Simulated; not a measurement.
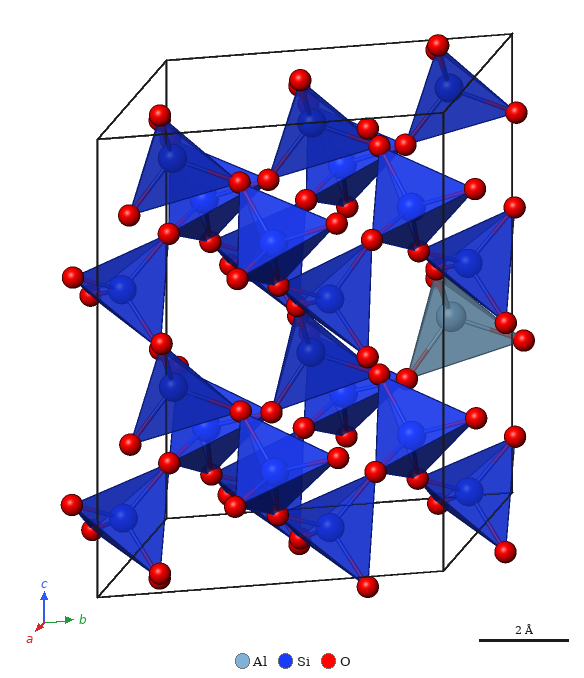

Shown here is a polyhedral view of the crystal, taken slightly off an axis. The outline marks the simulation cell. Some atoms of the next cells are drawn as well.

Contacts drawn as bonds: Al–O up to 2.43 Å, O–Si up to 2.05 Å (cut-off distances).

The composition is AlSi17O36.

### What does the coordination shell of Al look like?

Each Al has four O in a tetrahedral arrangement at about 1.7 Å.

### What are the neighbours of Si?

Four O in a tetrahedral arrangement at about 1.6 Å.

### How far does the bonding extend?

The bonds build a three-dimensional framework.

### What are the polyhedra, and do they share corners, edges or faces?

The polyhedra are AlO4 tetrahedra and SiO4 tetrahedra; they share corners.

The model was built from a structure as deposited in the Crystallography Open Database, repeated into a supercell with a point defect put in. The atoms were relaxed in a fixed cell with DFT, PBE, plane-wave PAW, scalar-relativistic, frozen cores.

At this level of theory the cell isn't at rest (compressed, at 6 GPa), so its distances can differ from those at equilibrium, the more so the softer the solid.

Time and hardware: the run behind this (54 atoms in its input) took 2 min (wall time) on 4 threads of Intel Xeon Platinum 8488C (Sapphire Rapids), with a peak memory of 3.1 GiB. Command: `dft run input.yaml --threads 4 --pin off --max-ram 8192MiB --backend cpu --events-out ev --progress --plain --runs-dir out`. The host was shared, and the program was a development build.
